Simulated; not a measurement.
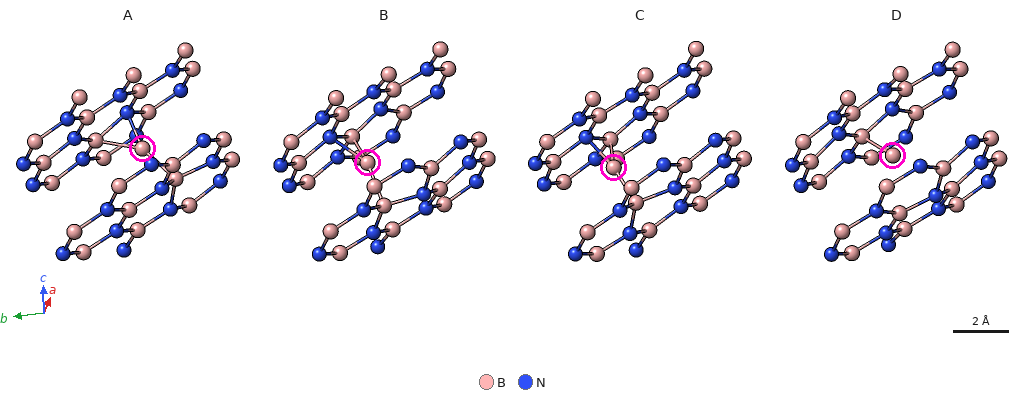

4 geometries from a converged minimum-energy path of a defect cell of composition B17N16 (33 atoms in the cell), shuffled. A ball-and-stick model of the atoms within 4.6 Å of the middle of the path, seen from a free direction. The moving atom is ringed, with any periodic copies. Bonds to atoms that aren't drawn are left out.

Computed with DFT PBE+D3(BJ), scalar-relativistic, plane waves, PAW. Settings: plane-wave cutoff 420 eV; k-point mesh 2 × 2 × 2; Gaussian smearing 0.02 eV; spin collinear; 3 movable images; climbing image.

### Which of them lies highest in energy?

D. In order along the path, whose images run from 0 to 4: C (image 0, 0.00 eV), B (image 1, +0.50 eV), D (image 2, +1.18 eV), A (image 4, 0.00 eV). A B atom travels furthest, 1.95 Å from end to end, along [1 −1 0], on a path that bends up to 0.25 Å away from the straight line. At the highest image its nearest neighbour (B) is 1.75 Å away, against 1.50 Å at the start, and the surrounding atoms stand up to 0.35 Å off the mean of their end positions. Breaking: B–B (1.71 → 3.01 Å), B–N (1.50 → 2.67 Å). Forming: B–B (3.01 → 1.71 Å), B–N (2.67 → 1.50 Å).

Limits of the set-up: the periodic images lie only 6.7 Å apart, so the values are limited by the cell's size.

Cost: 3.8 min on 4 threads of Intel(R) Xeon(R) 6975P-C (Granite Rapids) (shared host), peak memory 1.8 GiB.
